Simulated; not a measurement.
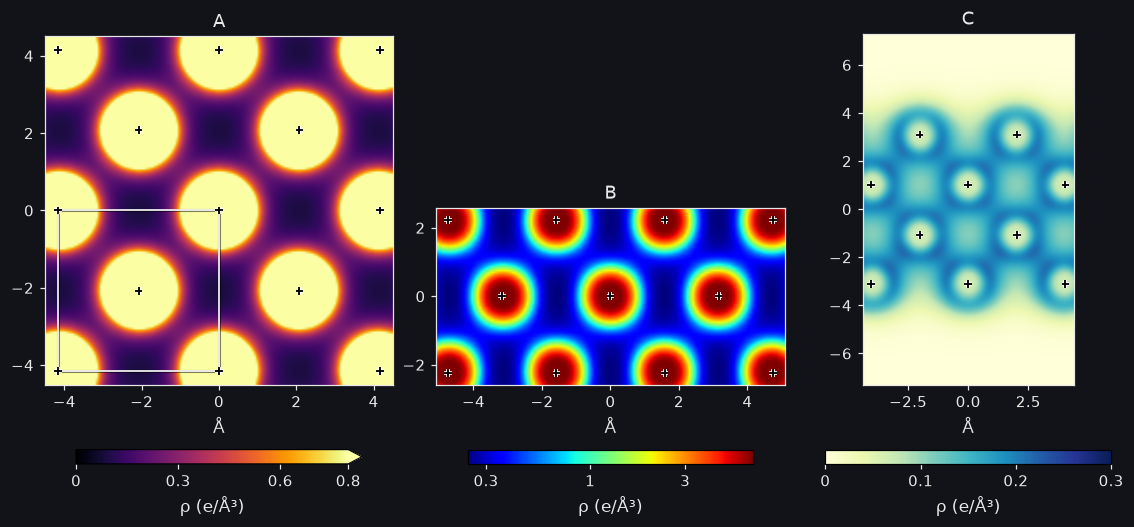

The valence charge density (pseudo) of 3 systems, each on a plane through atoms (crosses mark nuclei in the plane).

Computed with DFT PBE, scalar-relativistic, plane waves, PAW.

System 1: Mo, the (101̄) plane of the conventional cell. Space group Im-3m; computed without spin polarisation.

System 2: Au, the (010) plane of the conventional cell. Space group Fm-3m; a cell that goes back to a database of computed crystals (as listed there, or changed since), not necessarily the ambient phase; computed without spin polarisation.

```yaml
crystal:
  lattice:
    - [4.15790, 0.00000, 0.00000]
    - [0.00000, 4.15790, 0.00000]
    - [0.00000, 0.00000, 4.15790]
  atoms:
    - { symbol: Au, position: [0.00000, 0.00000, 0.00000] }
    - { symbol: Au, position: [0.50000, 0.50000, 0.00000] }
    - { symbol: Au, position: [0.50000, 0.00000, 0.50000] }
    - { symbol: Au, position: [0.00000, 0.50000, 0.50000] }
```

System 3: Al (slab), the (110) plane of the calculation cell, a cut from vacuum to vacuum. 

```
Al
1.0
     5.71430    0.00000    0.00000
     0.00000    5.71430    0.00000
     0.00000    0.00000   23.06093
Al
16
Direct
  0.25000 0.25000 0.36859
  0.25000 0.75000 0.36859
  0.75000 0.25000 0.36859
  0.75000 0.75000 0.36859
  0.50000 0.50000 0.45620
  0.50000 0.00000 0.45620
  0.00000 0.50000 0.45620
  0.00000 0.00000 0.45620
  0.75000 0.75000 0.54743
  0.75000 0.25000 0.54743
  0.25000 0.75000 0.54743
  0.25000 0.25000 0.54743
  0.00000 0.00000 0.63757
  0.00000 0.50000 0.63757
  0.50000 0.00000 0.63757
  0.50000 0.50000 0.63757
```

Which map belongs to which system?

Panel A is system 2, Au: the plane holds Au. Au–Au (2.94 Å): ρ is about 0.25 e/Å³ halfway. Panel B is system 1, Mo: the plane holds Mo. Mo–Mo (2.74 Å): ρ at the midpoint is about 0.37 e/Å³. Panel C is system 3, Al: the plane holds Al. Al–Al (2.86 Å): the density is about 0.2 e/Å³ at the midpoint.

Wall time of the runs: PBE cell relaxation (2 runs), 3.3 to 3.5 s each on 4 to 8 threads; PBE relaxation (16 atoms), 16 s on 4 threads. They ran on various Arm Neoverse and Intel Xeon processors. Launch command of the longest: `dft run input.yaml --threads 4 --pin off --max-ram 10240MiB --backend cpu --events-out ev --progress --plain --runs-dir out`. The times give a sense of scale, and aren't a controlled comparison. The hosts were shared, so the times are rough. The program was a development build.
